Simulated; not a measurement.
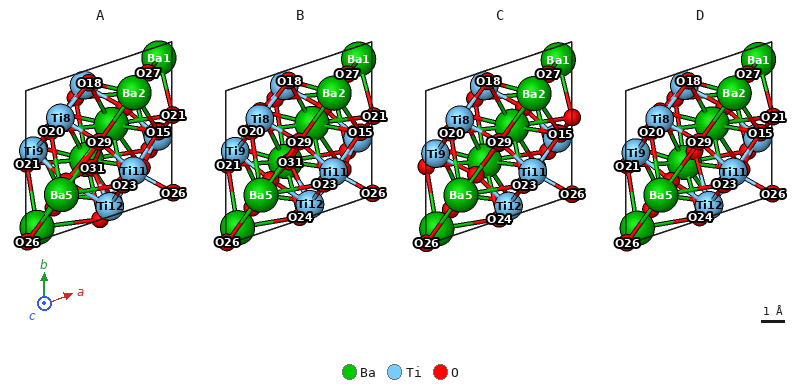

4 geometries from one relaxation of a defect cell of composition Ba$_{6}$Ti$_{6}$O$_{19}$, in shuffled order. Style: ball-and-stick. Shown: the cell of the calculation (origin shifted), along the c axis.

These are results of an electronic-structure code, DFT PBE, scalar-relativistic, plane waves, PAW, not measurements. (plane-wave cutoff 420 eV; k-point mesh 2 × 2 × 2; occupations gaussian; smearing width 0.02 eV; mesh shifted by (0.5, 0.5, 0.5); no spin polarisation; atoms relaxed in a fixed cell; force threshold 0.03 eV/Å; at most 40 steps)

**Put them in the order of the run, from the start to the converged end.**

C, D, B, A. They are steps 0, 3, 6, 14, at +5.138 eV per cell of the calculation, +2.785 eV per cell of the calculation, +0.461 eV per cell of the calculation relative to the last. The largest move is that of an O atom, 1.22 Å along [−1 −3 2]. Largest moves by element: O 1.22 Å, Ba 0.17 Å, Ti 0.16 Å. The cell stays as it was. Near-neighbour distances that change, for instance: O–Ti 2.933 → 1.922 Å, O–O 1.976 → 1.447 Å, Ba–O 2.794 → 3.293 Å, Ba–O 2.957 → 3.440 Å. New near contacts form: O–Ti (2.93 → 1.92 Å). Among the angles between lasting bonds that change: Ba–O–Ba 179.6° → 117.3°, Ba–O–Ba 86.3° → 104.0°, O–Ti–O 84.8° → 102.0°. Over 12 accepted moves (14 points after the start) the energy falls by 5.138 eV per cell of the calculation. The largest force component goes from 4.5 to 0.027 eV/Å. The line search rejected the trial steps at points 10, 12 of the run, counted from 0.

Limits of the set-up: the periodic images lie only 7.1 Å apart, so the values are limited by the cell's size.

Timing: the PBE relaxation behind this (31 atoms in its input) needed 84 s of wall time on 8 threads of Arm Neoverse V2, with a peak memory of 1.5 GiB. Command: `dft run input.yaml --threads 8 --pin off --max-ram 16384MiB --backend cpu --events-out ev --progress --plain --runs-dir out`. The host was shared with other jobs. The program was a development build.
